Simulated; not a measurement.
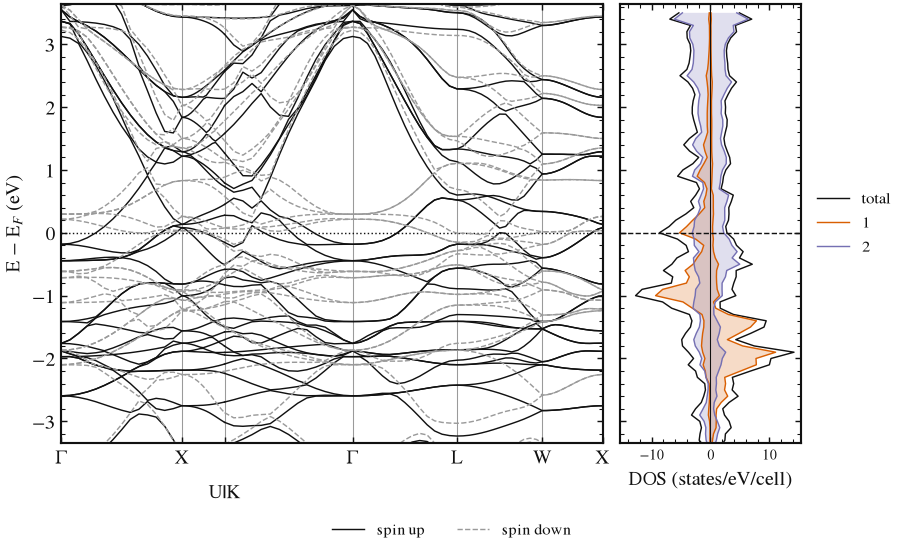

Band structure and density of states. Energies are counted from the Fermi level. The partial curves are projected on Löwdin-orthogonalised atomic shells. Spin-down states are drawn negative.

The material is Ti2Co, space group Fd-3m (No. 227), 6 atoms in the cell.

Computed with an electronic-structure code: DFT PBE, scalar-relativistic, plane waves, PAW, spin-polarised, 10×10×10 k mesh, 420 eV cutoff, Gaussian smearing of 0.1 eV.

### The numbered curves are projections. Which is which? The candidates: Co 3d, Ti 3d.

1 is Co 3d; 2 is Ti 3d.

### Does this material conduct, going by its bands?

A metal: bands cross the Fermi level along this path.

Cost: a run of the calculation behind this (2 SCF iterations) needed 60 s (wall time) on one thread of Intel Xeon 6975P-C (Granite Rapids). Shared host; development build.
